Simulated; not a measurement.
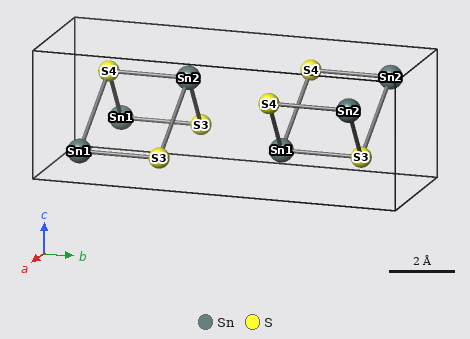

Figure 1. The structure (ball-and-stick view of the cell 2 times as large as that of the calculation, set on its symmetry axes, seen slightly off an axis; atoms are numbered from 1 in the order of the input). An atom can appear more than once, as a periodic image. Near neighbours in the periodic cell (some may lie outside the picture): Sn has 5 S at 2.60 to 2.93 Å; S has 5 Sn at 2.60 to 2.93 Å.

SnS: single-point calculation

System: SnS (4 atoms in the cell).
Method: DFT, PBE, plane waves, PAW, no spin polarisation.

The structure derives from an entry of the Crystallography Open Database. The run did not end well. Figures and captions count atoms from 1; the log counts them from 0 in places.

Log
```
Engine: dft, aarch64-unknown-linux-gnu
Pseudopotentials: kind: paw
Pseudopotential: Sn, paw, valence charge 14, recommended cutoff 420 eV (normal), Sn.paw
Pseudopotential: S, paw, valence charge 6, recommended cutoff 420 eV (normal), S.paw
Functional definition: PBE
  parameter kappa = 0.804
  parameter beta = 0.06672455060314922
  exchange = pbe_x(kappa = kappa, mu = beta*pi^2/3)
  correlation = pbe_c(beta = beta)
Crystal: 4 atoms, lattice volume = 100.252 Å³
Basis set: ecut = 420 eV, 1961 PW (Γ), exchange–correlation on 90×90×60 points (8 copies of the dense FFT grid, shifted against one another)
Bands: 24, of which v1, the nominal top of the filled ones, is band 20 counted from 1 (19 counted from 0)
Symmetry: 8 space group operations
Space group: Cmcm (ITA 63), of the structure as read, at distance tolerance 4.6e-5 Å
k-points: 155 of 800
Non-local potential: Sn, projectors of the file, l = 0: 2, l = 1: 2, l = 2: 2, l = 3: 2
Non-local potential: S, projectors of the file, l = 0: 2, l = 1: 2, l = 2: 2
PAW form: soft (Blöchl's): semilocal exchange-correlation on the pseudo side does not see the compensation charge
PAW one-centre angular grid: Sn, 590 points (default); XC on 64 Gauss nodes
PAW one-centre angular grid: S, 110 points (default); XC on 64 Gauss nodes
Initial density: superposition of atomic densities (neutral atoms: chi_scale 0, normalization atom), corrected by the library's trained network
Initial wavefunctions: pseudopotential atomic-orbital guess
Functional: x = pbe(κ = 0.804, μ = 0.2195149727645171), c = pbe(β = 0.06672455060314922)
SCF iter   1: F=—  HF=-13854.305458 eV  |F-HF|=—  |Δ(HF+E_count)|=         —  Δρ=1.26e-3  dr2=1.42e-3  ethr=1.77e-3  ⟨swp⟩=1.0  Hψ=22561  notcnv=0
preconditioner: auto → Resta (q_TF=auto, 2.341 Å⁻¹)  ε∞=3.1  [insulator: Δε(μ)=0.386 eV  Ē_g=16.140 eV  σ=0.050 eV  W_gap=1.00  n_scr=26 (ndim 8)  ℏωp=23.5 eV  f_vac=0.000  D(μ)=0.00/eV (n_scr^D=0)  ε∞_Penn≈3.1]
Error: did not converge after 1 iterations: dr2 = 1.42e-3 (threshold 1.00e-7), under the density mixer `msr1`, which `scf.mixing.algorithm: auto` chose by the deck's other keys (type `scf.mixing.algorithm: msr1` to keep it); raise `scf.max_iter`, which need not help a stalled SCF, or adjust the mixing (`scf.mixing`) or, under a smearing, its width (`scf.occupations.width`, in either direction: another width is another result); this SCF holds its density and magnetisation to the symmetry operations that it keeps, and cannot end on a state that breaks one of them: if the state sought breaks one, re-run with `crystal.symmetry.detect: false`, without `crystal.symmetry.time_reversal: true`, on a non-collinear deck whose state breaks time reversal, with `crystal.symmetry.time_reversal: false` beside it (there exact exchange or a DFT+U term alone can polarise the run; a magnetic state wants starting moments), where the deck allows it (that run may end on another state, and need not converge either); this run sums exchange and correlation on more points than the dense box has (`basis.xc_grid`), where a deck that converges on the dense box may not converge: try another level (where the key is left out runs that use forces, runs that use the stress, dielectric runs by a finite field, finite-displacement phonons, runs of phonons.displacement_patterns under a GGA or a meta-GGA, phonons by method: dfpt, dielectric runs by the response, runs on support functions, runs on PAW files under a meta-GGA or a hybrid on one, runs at kind: all_electron or under a hybrid on a GGA, runs under a text's formulas of a gradient, and runs on PAW files that evaluate rPW86 or Becke's exchange or LYP's correlation can take a finer level, which can go by the root key accuracy; a number is taken as typed), or, where it is served, `1`, the dense box, on which forces and the stress change with where the atoms sit on the grid; a lower level also moves a field's Born charges, by the response (dielectric, § Limitations, in the input reference) or by a finite field; under a meta-GGA, try another mixer (`scf.mixing.algorithm: anderson` or `broyden`); mind that the stability of the state on which such a run converges can go unchecked at the default of `scf.lower_state_search`; see `basis.xc_grid`, Limitations — the other mixer that `auto` picks from is left to try (`scf.mixing.algorithm: broyden`); it can need more iterations, either can converge an SCF that the other leaves open, and the two can end on different states; the input reference at `scf.mixing.algorithm` says more, and from which start to try it
```

This output came from the following input.

Input
```yaml
crystal:
  lattice:
    - [2.059151512, -5.910172858, 0.0]
    - [2.059151512, 5.910172858, 0.0]
    - [0.0, 0.0, 4.1188351792]
  atoms:
    - { symbol: Sn, position: [0.8716774772, 0.1283225228, 0.25] }
    - { symbol: Sn, position: [0.1283225228, 0.8716774772, 0.75] }
    - { symbol: S, position: [0.6517217726, 0.3482782274, 0.25] }
    - { symbol: S, position: [0.3482782274, 0.6517217726, 0.75] }
basis:
  ecutwfc: 420
  ecutrho_ratio: 4
kpoints:
  mp_grid: { grid: [10, 10, 8] }
hamiltonian:
  xc: pbe
scf:
  occupations: { method: gaussian, width: 0.05 }
  max_iter: 1
output:
  forces: true
  stress: true
```

Run as:
```bash
dft run input.yaml --threads 4 --pin off --max-ram 7168MiB --backend cpu --events-out ev --progress --plain --runs-dir out
```

What the run reported

| quantity | value |
| --- | --- |
| outcome | not converged |
| space group (tolerance 0.01 Å) | Cmcm (63) |
| hardware | 4 threads of Arm Neoverse V2, 24 GiB of memory available, shared host |
| wall time | 1.6 s (CPU time 6.2 s) |
| peak memory | 0.56 GiB |

Diagnosis

This input holds a deliberate fault: too few SCF iterations. The cap is below what the field needs. The run did not converge: “did not converge after 1 iterations: dr2 = 1.42e-3 (threshold 1.00e-7), under the density mixer `msr1`, which `scf.mixing.algorithm: auto` chose by the deck's other keys (type `scf.mixing.algorithm: msr1` to keep it) …” Its last values are not results.
